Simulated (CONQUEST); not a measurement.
**Zn: 7 runs along one coordinate**

System: Zn (P6₃/mmc, 4 atoms in the cell).
Method: Kohn-Sham DFT of a periodic cell, PBE, PseudoDojo NC PBE, no spin polarisation (CONQUEST 1.3).

The 7 runs differ only in the geometry, by an even scaling of the cell at fixed fractional positions. The structure derives from an entry of the Crystallography Open Database.

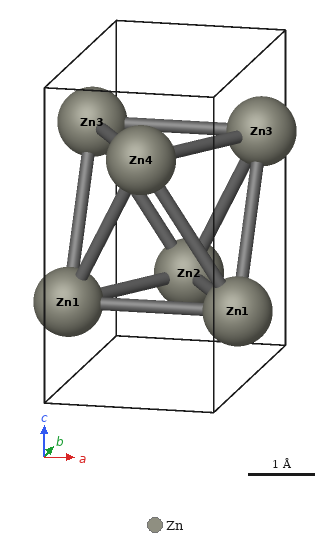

Figure 1. The structure of run 4 (ball-and-stick view of the cell of the calculation, seen slightly off an axis; atoms are numbered from 1 in the order of the input).

### Input of run 4
```
IO.Title Zn
IO.Coordinates coords.dat
IO.FractionalAtomicCoords T
IO.Iprint 2
IO.Iprint_init 1
General.NumberOfSpecies 1
General.PseudopotentialType hamann
AtomMove.TypeOfRun static
AtomMove.FullStress T
Grid.PointsAlongX 32
Grid.PointsAlongY 48
Grid.PointsAlongZ 48
DM.SolutionMethod diagon
Diag.MPMesh T
Diag.GammaCentred T
Diag.MPMeshX 8
Diag.MPMeshY 5
Diag.MPMeshZ 5
Diag.kT 0.00183747
minE.SCTolerance 1e-6
SC.MaxIters 100
IO.AtomChargeOutput T
%block ChemicalSpeciesLabel
1 65.390 Zn
%endblock
```

Command:
```bash
Conquest
```

Lattice vectors (Å) and fractional positions of run 4:
```
   2.670000    0.000000    0.000000
   0.000000    4.624576    0.000000
   0.000000    0.000000    4.966000
Zn  0.000000  0.333333  0.250000
Zn  0.500000  0.833333  0.250000
Zn  0.000000  0.666667  0.750000
Zn  0.500000  0.166667  0.750000
```

Run 6 has the same physical settings and fractional positions; its lattice vectors (Å) are:
```
   2.705136    0.000000    0.000000
   0.000000    4.685432    0.000000
   0.000000    0.000000    5.031350
```

### Results, with one run withheld

| run | volume per atom (Å³) | free energy per atom, from the lowest run given (meV) | pressure (GPa) |
| --- | --- | --- | --- |
| 1 | 14.410 | 34.88 | 8.43 |
| 2 | 14.716 | 20.72 | 6.27 |
| 3 | 15.023 | 10.38 | 4.54 |
| 4 | 15.330 | 3.60 | 2.63 |
| 5 | 15.636 | 0.00 | 1.21 |
| 6 | 15.943 | ? | ? |
| 7 | 16.249 | 0.60 | −1.37 |

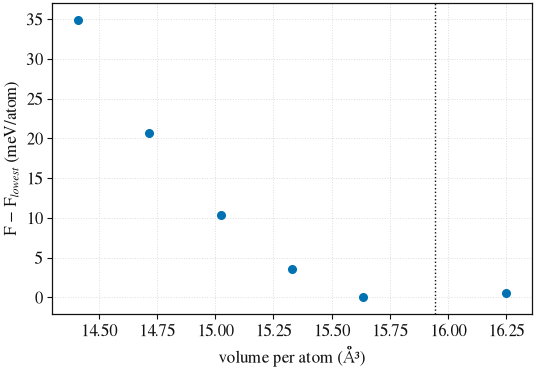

Figure 2. Free energy per atom of the runs given; the dotted line marks run 6.

Estimate the energy of run 6 from the others.

A cubic polynomial in V^(−2/3) (the Birch–Murnaghan form), fitted to the 6 runs given, misses them by at most 0.03 meV per atom. With x = V^(−2/3) − 0.16291 Å⁻², it reads F = 5.9178 + 2927.4 x + 3.171e+05 x² + 1.1778e+06 x³ (meV per atom). At run 6 it gives −0.93 meV per atom, and the run itself gives −0.85. The slope of the fit gives a pressure −dF/dV of −0.19 GPa there, and the run prints −0.24 GPa. The two needn't agree exactly: the fit is approximate, and the printed stress carries an error of its own. The fit has its minimum at 15.897 Å³ per atom, where V d²F/dV² gives 67.3 GPa. Cell shape and fractional positions are held, so this is the stiffness under even scaling; the relaxed bulk modulus wasn't computed.

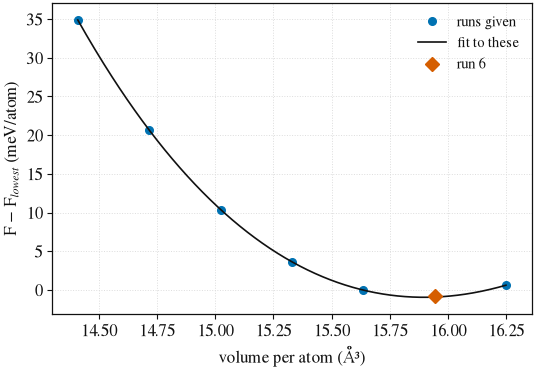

Figure 3. The fit and the withheld run.

### Some lines of the output (run 6)
```
[...]
          DFT Total Energy                 :      -836.098610028711619 Ha
          Free Energy (E-TS)               :      -836.121407816067858 Ha
          DFT Total Energy                 :      -836.121243654632053 Ha
          Free Energy (E-TS)               :      -836.121537858833221 Ha
          DFT Total Energy                 :      -836.121276606945571 Ha
          Free Energy (E-TS)               :      -836.121589207098623 Ha
          DFT Total Energy                 :      -836.121279154949661 Ha
          Free Energy (E-TS)               :      -836.121589176841439 Ha
          DFT Total Energy                 :      -836.121279481224747 Ha
          Free Energy (E-TS)               :      -836.121589045193900 Ha
          DFT Total Energy                 :      -836.121279354450280 Ha
      | Free Energy as E-TS      =      -836.121589045193900 Ha
      |* DFT total energy        =      -836.121279354450280 Ha
    force: Average pressure:     -0.24434601 GPa
```

Notes: With a small basis of atomic orbitals these values can differ much from converged plane-wave results.

Run times: 7 timed runs behind this (PBE equation of state) needed 32 to 37 s of wall time each (median 33 s), on one thread of Intel Xeon 6975P-C (Granite Rapids). The hosts were shared with other jobs, which can slow a run.
